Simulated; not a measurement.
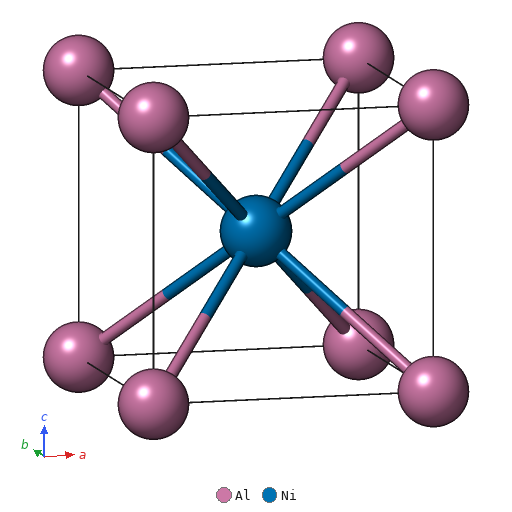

System: AlNi, space group P4/mmm (No. 123). The picture shows the conventional cell.

Structure:
```cif
data_structure
_symmetry_space_group_name_H-M 'P 1'
_symmetry_Int_Tables_number 1
_cell_length_a 2.8599
_cell_length_b 2.8599
_cell_length_c 2.8700
_cell_angle_alpha 90.000
_cell_angle_beta 90.000
_cell_angle_gamma 89.994
_cell_volume 23.47
loop_
_atom_site_label
_atom_site_type_symbol
_atom_site_fract_x
_atom_site_fract_y
_atom_site_fract_z
_atom_site_occupancy
Al1 Al 0.00000 0.00000 0.00000 1
Ni1 Ni 0.50000 0.50000 0.50000 1
```

Calculation: third-order Birch-Murnaghan fit to density functional energies at scaled volumes of the given relaxed cell, shape and atoms relaxed at each volume (as far as symmetry leaves them free); energies count from the fitted minimum; plane waves with PAW datasets, Γ-centred k mesh. Level: r2SCAN, no spin polarisation.

wave cutoff 500 eV; k mesh 16×16×14; occupations Gaussian; smearing width 0.1 eV.

What does the calculation give for the energy above the minimum and pressure against volume? The volume takes the values 10.329, 10.681, 11.033, 11.385, 11.737, 12.089, 12.441, 12.911 Å³/atom.

A third-order Birch–Murnaghan fit gives V0 = 11.74 Å³/atom, B0 = 177 GPa and B′ = 4.3. The energy above the minimum is 116.3 meV/atom at volume 10.329 Å³/atom and 54.8 meV/atom at 12.911 Å³/atom; the lowest computed point is at volume 11.737 Å³/atom (0.0 meV/atom). The pressure falls from 29.65 GPa at volume 10.329 Å³/atom to −13.72 GPa at 12.911 Å³/atom, and changes sign near 11.74 Å³/atom. The solid is metallic at every point.

```
volume (Å³/atom)  energy above the minimum (meV/atom)  pressure (GPa)
          10.329                                116.3           29.65
          10.681                                 61.7           20.36
          11.033                                 25.8           12.45
          11.385                                  6.1            5.72
          11.737                                  0.0           -0.02
          12.089                                  5.6           -4.92
          12.441                                 21.1           -9.09
          12.911                                 54.8          -13.72
```

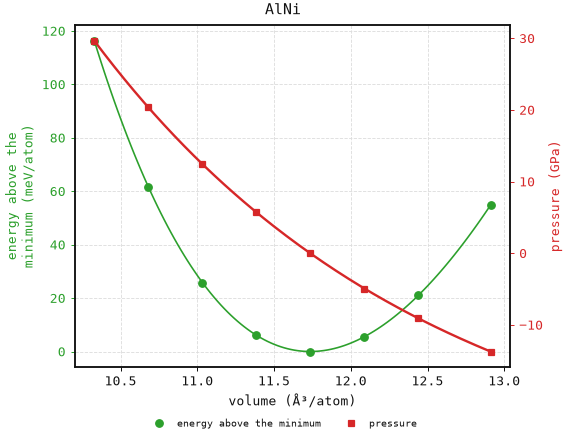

Caveats: no spin polarisation, a magnetic state may lie lower.

Wall-clock times with 2 atoms in the input, where recorded: r2SCAN fixed-volume relaxation (7 runs), 37 s to 3.6 min each; r2SCAN cell relaxation, 2 min. They ran on one thread of AMD EPYC (Zen 3) or Intel Xeon Platinum 8488C (Sapphire Rapids). Launch command: `dft run input.yaml --threads 1 --pin off --max-ram 2560MiB --backend cpu --events-out ev --progress --plain --runs-dir out`. This isn't a like-for-like benchmark. The hosts were shared, so the times are rough. The program was a development build.
